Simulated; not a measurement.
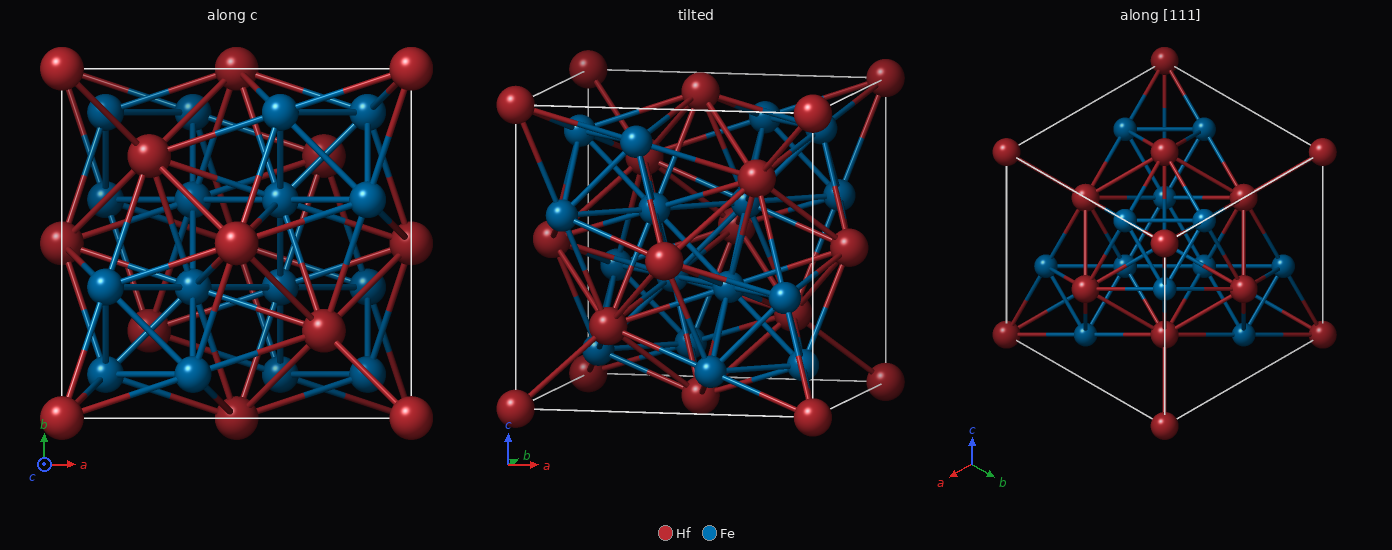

Structure drawing (ball-and-stick), viewed along the c axis, slightly off an axis and along [111]. The conventional unit cell is drawn as a box.

The lattice constants are a = 7.019 Å, b = 7.019 Å, c = 7.019 Å, α = 90.00°, β = 90.00°, γ = 90.00°.

**Count the atoms and give the formula.**

HfFe2. The cell holds 8 Hf, 16 Fe, counting shared atoms by their share.

**Lattice type?**

Face-centred cubic.

**State the space group and its number.**

Fd-3m (No. 227), with Hf on 8a and Fe on 16d.

**What lies around Fe?**

Each Fe has six Hf and six Fe (about 2.9 Å to Hf, 2.5 Å to Fe).

**In how many dimensions do the bonds extend?**

The bonds build a three-dimensional framework.

It goes back to a structure listed in the Materials Project. Earlier steps of the study may have refined or changed the cell and positions. An electronic-structure calculation with the program was run on it.

Run time: the PBE single point behind this (6 atoms in its input) took 17 s on one thread of Intel Xeon Platinum 8259CL (Skylake/Cascade Lake), with a peak memory of 0.49 GiB. The host was shared with other jobs. The program was a development build.
